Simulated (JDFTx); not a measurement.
# Cu: single-point calculation

The run: single-point calculation of Cu (1 atom in the cell). Method and program: Kohn-Sham DFT of a periodic cell, PBEsol, PseudoDojo-SR-PBEsol-0.4.1-standard, no spin polarisation (JDFTx 1.7.0 (patched build)).

The structure derives from an entry of the Crystallography Open Database.

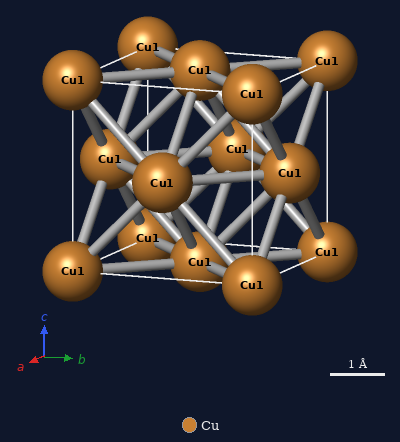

Fig. 1: The structure (ball-and-stick view of the cell 4 times as large as that of the calculation, set on its symmetry axes, seen slightly off an axis; atoms are numbered from 1 in the order of the input). An atom can appear more than once, as a periodic image. Near neighbours in the periodic cell (some may lie outside the picture): Cu has 12 Cu at 2.56 Å.

The input
```
lattice \
    0.0000000000     3.4156799703     3.4156799703 \
    3.4156799703     0.0000000000     3.4156799703 \
    3.4156799703     3.4156799703     0.0000000000
coords-type Lattice
ion Cu     0.0000000000     0.0000000000     0.0000000000 1

ion-species pseudo/Cu.upf
elec-cutoff 46
elec-ex-corr gga-PBEsol
kpoint-folding 13 13 13
elec-smearing Fermi 0.0018374661
elec-n-bands 15
electronic-SCF nIterations 100 energyDiffThreshold 1e-09
electronic-minimize nIterations 30 energyDiffThreshold 1e-7
converge-empty-states yes
forces-output-coords Cartesian

dump-name run.$VAR
dump End Ecomponents EigStats BandEigs Kpoints Forces Stress ElecDensity Dtot KEdensity
```

Run on 1 thread of Arm Neoverse V1, 24 GiB of memory available, shared host.

Run as:
```bash
jdftx -c 1 -i Cu.in -o Cu.out
```

What the program printed
```
*************** JDFTx 1.7.0 (patched build) ***************

Input parsed successfully to the following command list (including defaults):
[... the input with its defaults ...]

---------- Setting up symmetries ----------

Found 48 point-group symmetries of the bravais lattice
Found 48 space-group symmetries with basis
Applied RMS atom displacement 0 bohrs to make symmetries exact.

---------- Initializing the Grid ----------
R =
[            0      3.41568      3.41568  ]
[      3.41568            0      3.41568  ]
[      3.41568      3.41568            0  ]
unit cell volume = 79.7006
G =
[  -0.919756   0.919756   0.919756  ]
[   0.919756  -0.919756   0.919756  ]
[   0.919756   0.919756  -0.919756  ]
Minimum fftbox size, Smin = [  32  32  32  ]
Chosen fftbox size, S = [  32  32  32  ]

---------- Exchange Correlation functional ----------
Initalized PBEsol GGA exchange.
Initalized PBEsol GGA correlation.

---------- Setting up pseudopotentials ----------
Width of ionic core gaussian charges (only for fluid interactions / plotting) set to 0

Reading pseudopotential file 'pseudo/Cu.upf':
  'Cu' pseudopotential, 'PBESOL' functional
  Generated using ONCVPSP code by D. R. Hamann
  19 valence electrons, 4 orbitals, 6 projectors, 1001 radial grid points, with lMax = 2
    3S    l: 0   occupation:  2.0   eigenvalue: -4.204292
    3P    l: 1   occupation:  6.0   eigenvalue: -2.645923
    3D    l: 2   occupation: 10.0   eigenvalue: -0.185942
    4S    l: 0   occupation:  1.0   eigenvalue: -0.169360
  Core radius for overlap checks: 1.70 bohrs.

Initialized 1 species with 1 total atoms.

Folded 1 k-points by 13x13x13 to 2197 k-points.

---------- Setting up k-points, bands, fillings ----------
Reduced to 84 k-points under symmetry.
Computing the number of bands and number of electrons
Calculating initial fillings.
nElectrons:  19.000000   nBands: 15   nStates: 84

----- Setting up reduced wavefunction bases (one per k-point) -----
average nbasis = 1187.528 , ideal nbasis = 1187.660

---------- Setting up ewald sum ----------
Optimum gaussian width for ewald sums = 1.741323 bohr.
Real space sum over 2197 unit cells with max indices [  6  6  6  ]
Reciprocal space sum over 2197 terms with max indices [  6  6  6  ]

---------- Allocating electronic variables ----------
Initializing wave functions:  linear combination of atomic orbitals
Note: number of bands (15) exceeds available atomic orbitals (10)
Cu pseudo-atom occupations:   s ( 2 1 )  p ( 6 )  d ( 10 )
	FillingsUpdate:  mu: +0.583493139  nElectrons: 19.000000
LCAOMinimize: Iter:   0  F: -185.3648945629906279  |grad|_K:  4.832e-03  alpha:  1.000e+00
	FillingsUpdate:  mu: +0.661812338  nElectrons: 19.000000
LCAOMinimize: Iter:   1  F: -185.4306742029396560  |grad|_K:  1.199e-03  alpha:  4.514e-01  linmin:  2.274e-01  cgtest: -1.129e+00
LCAOMinimize: 	Bad step direction: g.d > 0.
[... 8 lines of inner loops ...]
LCAOMinimize: Encountered beta<0, resetting CG.
	FillingsUpdate:  mu: +0.637376555  nElectrons: 19.000000
LCAOMinimize: Iter:   5  F: -185.4359488916439318  |grad|_K:  1.015e-07  alpha:  3.732e-01  linmin:  5.976e-02  cgtest: -1.319e-01
LCAOMinimize: Converged (|Delta F|<1.000000e-06 for 2 iters).

-------- Electronic minimization -----------
Will mix electronic density at each iteration.
	FillingsUpdate:  mu: +0.637376555  nElectrons: 19.000000
	FillingsUpdate:  mu: +0.632385762  nElectrons: 19.000000
SCF: Cycle:  0   F: -185.445612225061382   dF: -9.663e-03   |Residual|: 6.346e-02   |deigs|: 4.443e-01
	FillingsUpdate:  mu: +0.641665679  nElectrons: 19.000000
SCF: Cycle:  1   F: -185.447536913165919   dF: -1.925e-03   |Residual|: 1.980e-02   |deigs|: 1.889e-02
	FillingsUpdate:  mu: +0.638418236  nElectrons: 19.000000
SCF: Cycle:  2   F: -185.447851080211535   dF: -3.142e-04   |Residual|: 8.108e-03   |deigs|: 5.204e-03
	FillingsUpdate:  mu: +0.638498567  nElectrons: 19.000000
SCF: Cycle:  3   F: -185.447858083374342   dF: -7.003e-06   |Residual|: 8.785e-04   |deigs|: 6.232e-04
	FillingsUpdate:  mu: +0.638399635  nElectrons: 19.000000
SCF: Cycle:  4   F: -185.447858251824698   dF: -1.685e-07   |Residual|: 3.955e-04   |deigs|: 1.704e-04
	FillingsUpdate:  mu: +0.638441937  nElectrons: 19.000000
SCF: Cycle:  5   F: -185.447858360534184   dF: -1.087e-07   |Residual|: 5.969e-05   |deigs|: 8.347e-05
	FillingsUpdate:  mu: +0.638436391  nElectrons: 19.000000
SCF: Cycle:  6   F: -185.447858366925573   dF: -6.391e-09   |Residual|: 1.211e-05   |deigs|: 4.506e-05
	FillingsUpdate:  mu: +0.638433737  nElectrons: 19.000000
SCF: Cycle:  7   F: -185.447858367525697   dF: -6.001e-10   |Residual|: 1.789e-05   |deigs|: 3.410e-05
	FillingsUpdate:  mu: +0.638435846  nElectrons: 19.000000
SCF: Cycle:  8   F: -185.447858367962027   dF: -4.363e-10   |Residual|: 3.742e-06   |deigs|: 5.288e-05
SCF: Converged (|Delta E|<1.000000e-09 for 2 iters).

Setting wave functions to eigenvectors of Hamiltonian
Converging empty states (this may take a while): |deigs|: 1.900e-04

# Stress tensor in Cartesian coordinates [Eh/a0^3]:
[  0.000236028            0            0  ]
[            0  0.000236028            0  ]
[            0            0  0.000236028  ]

# Ionic positions in lattice coordinates:
ion Cu   0.000000000000000   0.000000000000000   0.000000000000000 1

# Forces in Cartesian coordinates:
force Cu  -0.000000000000000   0.000000000000000  -0.000000000000000 1

# Energy components:
   Eewald =     -121.1424389248120406
       EH =       56.3453823179835709
     Eloc =     -155.0569624317668911
      Enl =      -33.4171671970993174
      Exc =      -23.1029797340568237
 Exc_core =        4.0102241939618537
       KE =       86.9161830623328200
-------------------------------------
     Etot =     -185.4477587134568353
       TS =        0.0000996545051886
-------------------------------------
        F =     -185.4478583679620272

IonicMinimize: Iter:   0  F: -185.447858367962027  |grad|_K:  0.000e+00
IonicMinimize: Converged (|grad|_K<1.000000e-04).

#--- Lowdin population analysis ---
# oxidation-state Cu +0.168

Dumping 'run.eigStats' ...
	eMin: -3.493916 at state 0 ( [ +0.000000 +0.000000 +0.000000 ] spin 0 )
	HOMO: +0.631972 at state 32 ( [ +0.000000 +0.230769 +0.461538 ] spin 0 )
	mu  : +0.638435
	LUMO: +0.638676 at state 39 ( [ +0.000000 +0.307692 +0.461538 ] spin 0 )
	eMax: +1.849225 at state 42 ( [ +0.000000 +0.307692 -0.307692 ] spin 0 )
	HOMO-LUMO gap: +0.006704
	Optical gap  : +0.061292 at state 39 ( [ +0.000000 +0.307692 +0.461538 ] spin 0 )
Done!
```

Results in brief

- outcome: converged
- space group (tolerance 0.01 Å): Fm-3m (225)
- electrons treated: 19
- free energy: −5046.2933 eV
- Fermi energy: 17.373 eV
- gap on the k-point mesh: none (metallic)
- pressure: −6.94 GPa
- largest force (length of the vector): under 0.001 eV/Å
- wall time: 40 s
- peak memory: 0.08 GiB

Notes

The cell is under a tension of 6.9 GPa at this level, so it is not at its equilibrium volume.
